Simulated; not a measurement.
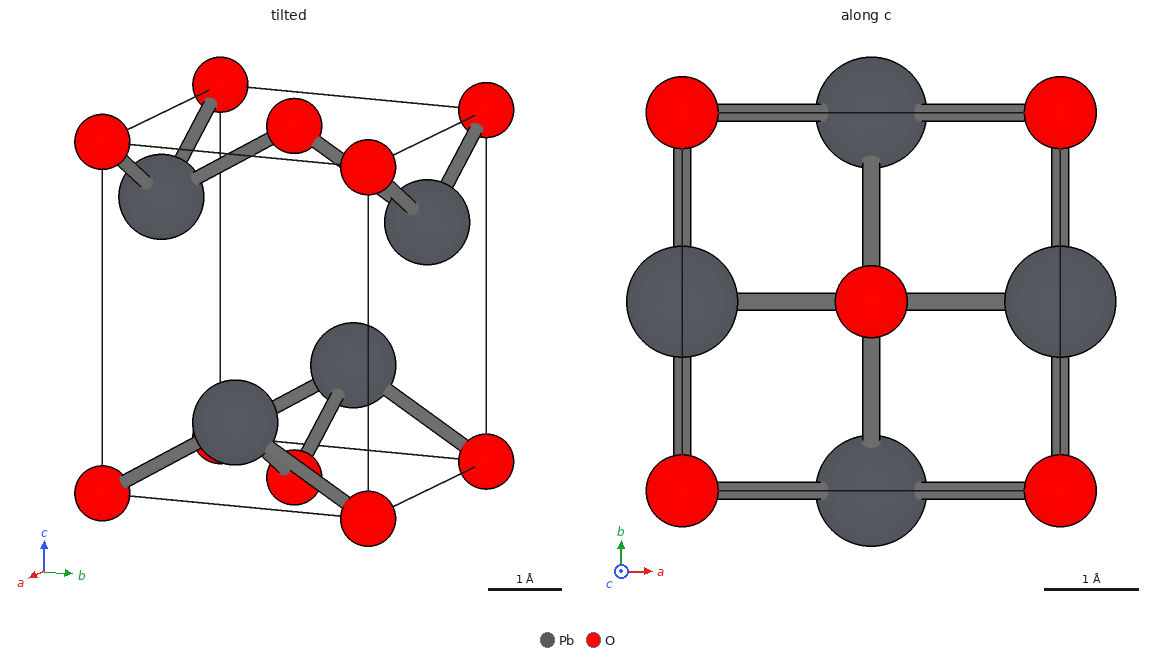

We look at a ball-and-stick model of the crystal slightly off an axis and along the c axis. Atoms at the boundary of the conventional unit cell (the box) are drawn once for each face, edge or corner they touch. Cell: a = 4.03 Å, b = 4.03 Å, c = 4.99 Å, α = 90.00°, β = 90.00°, γ = 90.00°.

Origin of the cell: a structure as deposited in the Crystallography Open Database. Earlier steps of the study may have refined or changed the cell and positions. It was run through an electronic-structure code as a DFT input.

**Summary of the structure:**

The material is PbO. Space group P4/nmm (No. 129), lattice primitive tetragonal. The cell has 4 atoms, namely 2 Pb, 2 O. Pb bonds to four O at about 2.3 Å. The neighbours of O are four Pb in a distorted tetrahedral arrangement at about 2.3 Å. The bonds build PbO layers parallel to (001).

Method used: DFT LDA, scalar-relativistic, plane waves, PAW. It ran with cutoff 420 eV, k-grid 8×8×6, Gaussian smearing of 0.02 eV, no spin polarisation.

**What is the electronic character?**

A semiconductor at this level, with a gap of 1.23 eV, indirect.

**What does a Bader analysis give?**

Pb +1.14 e; O -1.14 e.

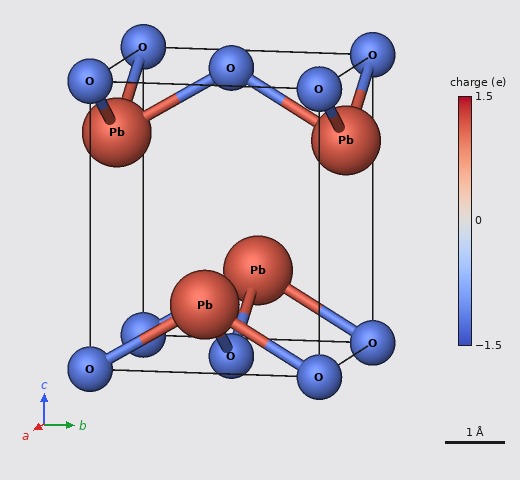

The atoms coloured by those charges. The run's cell of 4 atoms is drawn.

**Are forces and stress small enough to call this relaxed?**

No. The largest force is 0.60 eV/Å, on Pb. The pressure is -4.6 GPa, so the cell would contract.

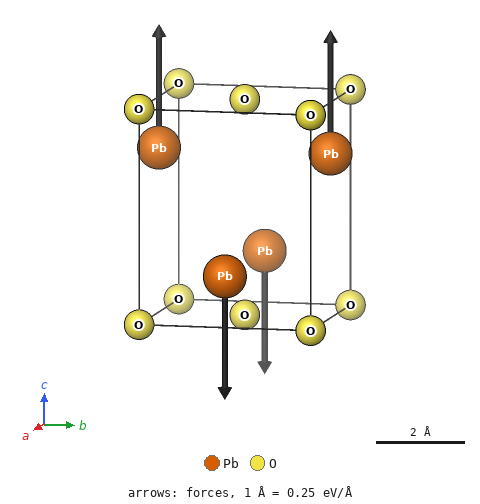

The forces as arrows. The run's cell of 4 atoms is drawn.

Cost: the LDA single point behind this (4 atoms in its input) took 47 s (wall time) on one thread of Arm Neoverse V2, with a peak memory of 0.44 GiB. Launch command: `dft run input.yaml --threads 1 --pin off --max-ram 2560MiB --backend cpu --events-out ev --progress --plain --runs-dir out`. The host was shared, and the program was a development build.
